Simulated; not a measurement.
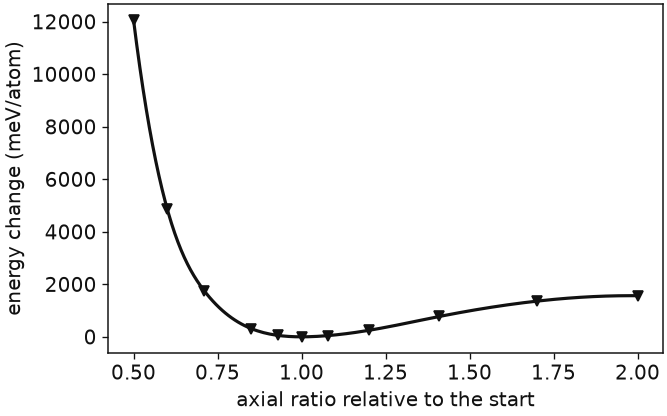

The picture above shows the energy change against relative axial ratio for W, space group Im-3m (No. 229).

Structure:
```
CELL_PARAMETERS angstrom
-1.59730 1.59730 1.59730
1.59730 -1.59730 1.59730
1.59730 1.59730 -1.59730
ATOMIC_POSITIONS crystal
W 0.00000 0.00000 0.00000
```

Calculation: deformation of a crystal at fixed volume, lengths along the axis scaled against those across it, fractional coordinates fixed, by plane-wave density functional theory with PAW datasets, free energies less that of the undisturbed cell, pressure positive in compression; scalar-relativistic. Level: PBE, no spin polarisation.

wave cutoff 420 eV; k mesh 24×24×24; occupations Fermi–Dirac; smearing width 0.4 eV; k shift (0, 0, 0) (mesh steps); start as given; path trigonal; axis direction (0.5774, 0.5774, 0.5774) (Cartesian unit vector).

From this curve and the settings, what does the calculation give for the pressure at the same points?

The pressure goes from 260 GPa at relative axial ratio 0.50 to 34 GPa at 2.00, not monotonically, with a low of −2 GPa at 1.00, and changes sign near 0.93 and 1.09.

| axial ratio relative to the start | pressure (GPa) |
| --- | --- |
| 0.50 | 260 |
| 0.60 | 108 |
| 0.71 | 38 |
| 0.85 | 6 |
| 0.93 | 0 |
| 1.00 | −2 |
| 1.08 | 0 |
| 1.20 | 5 |
| 1.41 | 17 |
| 1.70 | 30 |
| 2.00 | 34 |

Caveats: atoms far too close at some points of the scan; reference crystal is not relaxed; wide smearing.

Time and hardware: 11 of the runs behind this (PBE single point) took 3.2 to 17 s of wall time each (median 11 s), on one thread of AMD EPYC 7R43 (Zen 3). Launch command: `dft run input.yaml --threads 1 --pin off --max-ram 2560MiB --backend cpu --events-out ev --progress --plain --runs-dir out`. The hosts were shared, and the program was a development build.
